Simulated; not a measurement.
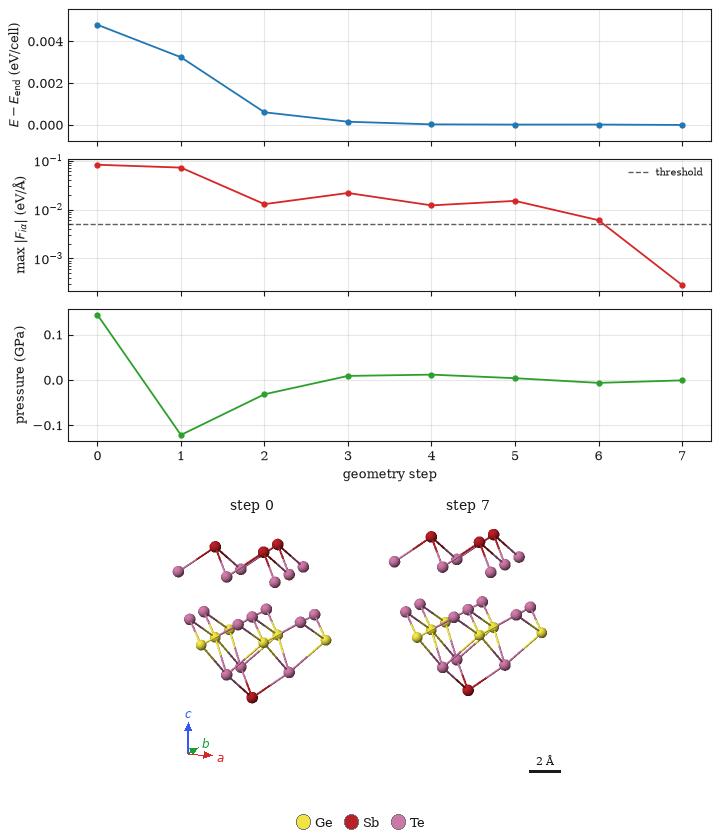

First and last geometry of a relaxation of crystalline GeSb₂Te₄ (set up in R3m), with the history of the run. The picture is a ball-and-stick view of the atoms within 5.8 Å of the atom that moves most (axes of the conventional cell (3 times the calculation's cell)), seen slightly off an axis. Lengths and directions refer to the drawn axes.

The calculation used an electronic-structure code, DFT PBE, scalar-relativistic, plane waves, PAW. Set-up: plane-wave cutoff 420 eV; k-point mesh 12 × 12 × 12; occupations gaussian; smearing width 0.02 eV; no spin polarisation; cell and atoms relaxed; force threshold 0.005 eV/Å; at most 80 steps.

**Read the history and describe the run.**

The largest move relative to the cell is that of a Te atom, 0.067 Å along −c. By element the largest moves are Te 0.067 Å, Ge 0.034 Å, Sb 0.025 Å. Cell: a = b 4.309 → 4.298 Å (−0.3 %), c 41.691 → 42.391 Å (+1.7 %). Volume +1.1 %. Some distances before and after: Ge–Te 2.864 → 2.854 Å, Sb–Te 3.018 → 3.014 Å. The space group stays R3m (No. 160). Over 7 geometry steps the energy falls by 4.8 meV per cell of the calculation. The largest force component goes from 0.082 to 0.00029 eV/Å. Pressure: 0.14 GPa at the start and 0.00 GPa at the end.

| step | E − E(0), meV/atom | largest force component, eV/Å | pressure, GPa | volume, Å³/atom |
| --- | --- | --- | --- | --- |
| 0 | 0.00 | 0.0821 | 0.14 | 31.930 |
| 1 | -0.22 | 0.0719 | -0.12 | 32.122 |
| 2 | -0.60 | 0.0129 | -0.03 | 32.174 |
| 3 | -0.66 | 0.0218 | 0.01 | 32.182 |
| 4 | -0.68 | 0.0122 | 0.01 | 32.255 |
| 5 | -0.68 | 0.0150 | 0.00 | 32.276 |
| 6 | -0.68 | 0.0061 | -0.01 | 32.296 |
| 7 | -0.69 | 0.0003 | 0.00 | 32.289 |

Limits of the set-up: without a dispersion correction the spacing of layers or molecules that only dispersion holds together is unreliable.
